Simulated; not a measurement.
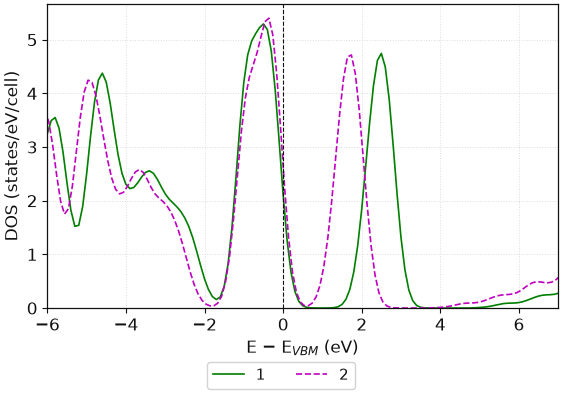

Total densities of states of NaCoO2, space group C2/m, 4 atoms in the primitive cell, relaxed with r2SCAN, then under −2.83 % uniaxial x strain (a = 5.41 Å, b = 5.41 Å, c = 5.42 Å, α = 30.63°, β = 30.63°, γ = 29.99°), by two methods on the same cell. The DOS curves are built from the levels of the k mesh with Gaussians 0.55 eV wide, which also blur the band edges; ripples of that width can come from the mesh. Each is counted from its own valence-band top.

> Which curve is which? The methods: r2SCAN, PBE.

1 is r2SCAN; 2 is PBE. r2SCAN gives a gap of 1.79 eV and PBE gives a gap of 0.99 eV.

Settings. r2SCAN: built-in PAW set, no spin polarisation, no spin-orbit coupling, 10×10×10 k mesh, 500 eV cutoff, fixed occupations. PBE: built-in PAW set, no spin polarisation, no spin-orbit coupling, 10×10×10 k mesh, 420 eV cutoff, Fermi-Dirac smearing of 0.02 eV.

Gaps are the smallest over all k points computed. The cell is at 5 GPa in r2SCAN and 12 GPa in PBE. LDA, GGA and most meta-GGA functionals understate gaps. r2SCAN: the PAW data sets were made with another functional.

Wall time of the runs with 4 atoms in the input: PBE single point, 4.1 s; r2SCAN single point, 11 s. They ran on 4 threads of Arm Neoverse V1. Launch command: `dft run input.yaml --threads 4 --pin off --max-ram 4608MiB --backend cpu --events-out ev --progress --plain --runs-dir out`. This isn't a like-for-like benchmark. The hosts were shared, and the program was a development build.
